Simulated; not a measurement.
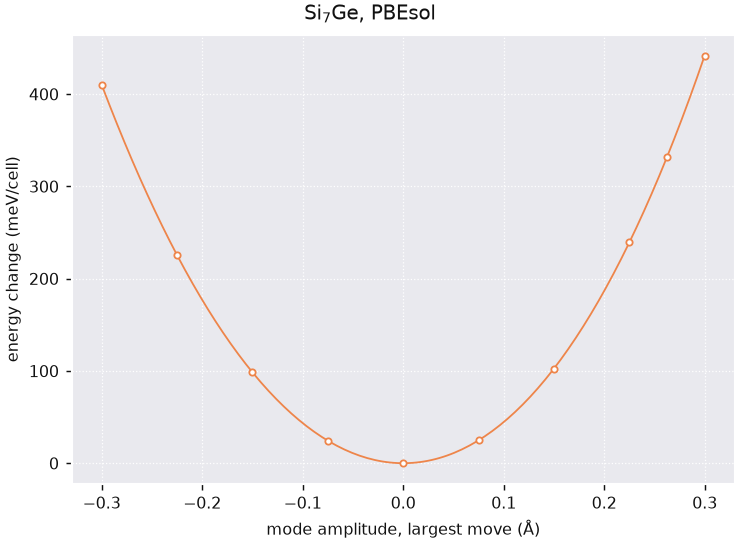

The plot gives the computed energy change against mode amplitude for Si₇Ge, space group P-43m (No. 215).

Structure:
```xyz
8
Lattice="5.4592 0.0000 0.0000 0.0000 5.4592 0.0000 0.0000 0.0000 5.4592" Properties=species:S:1:pos:R:3 pbc="T T T"
Si    1.3790    1.3790    1.3790
Si    0.0000    2.7296    2.7296
Si    2.7296    2.7296    0.0000
Si    2.7296    0.0000    2.7296
Si    4.0802    1.3790    4.0802
Si    4.0802    4.0802    1.3790
Si    1.3790    4.0802    4.0802
Ge    0.0000    0.0000    0.0000
```

Displacement pattern for amplitude 1 (x, y, z for each atom, in the order of the cell):
| atom | x | y | z |
| --- | --- | --- | --- |
| Si1 | 0.50 | 0.50 | 0.50 |
| Si2 | −0.73 | −0.13 | −0.13 |
| Si3 | −0.13 | −0.13 | −0.73 |
| Si4 | −0.13 | −0.73 | −0.13 |
| Si5 | −0.12 | −0.75 | −0.12 |
| Si6 | −0.12 | −0.12 | −0.75 |
| Si7 | −0.75 | −0.12 | −0.12 |
| Ge8 | 0.58 | 0.58 | 0.58 |

Method: a normal mode of the cell frozen into a crystal at growing amplitude, by plane-wave density functional theory with PAW datasets, free energies less that of the undisturbed cell; scalar-relativistic. Level: PBEsol, no spin polarisation.

wave cutoff 420 eV; k mesh 6×6×6; occupations Gaussian; smearing width 0.03 eV; k shift (0, 0, 0) (mesh steps); start relaxed.

### Does the undistorted structure sit at the bottom of the curve?

Yes: the energy rises on both sides of the starting structure, which is therefore a minimum along this path.

### What does the calculation give for the harmonic force constant k (E = k x²/2 near the start)?

8.7 eV/Å².

The computed values:

```csv
"mode amplitude, largest move (Å)",energy change (meV/cell)
-0.3000,410.1
-0.2250,225.5
-0.1500,98.5
-0.0750,24.4
0.0000,0.0
0.0750,24.8
0.1500,102.5
0.2250,239.2
0.2625,331.8
0.3000,441.8
```

Timing: 10 of the runs behind this (PBEsol single point; inputs of 8 atoms) took 6.9 to 9.9 s of wall time each (median 7.6 s), on 2 threads of Arm Neoverse V2 or Intel Xeon Platinum 8259CL (Skylake/Cascade Lake). Launch command: `dft run input.yaml --threads 2 --pin off --max-ram 5120MiB --backend cpu --events-out ev --progress --plain --runs-dir out`. The hosts were shared with other jobs. The program was a development build.
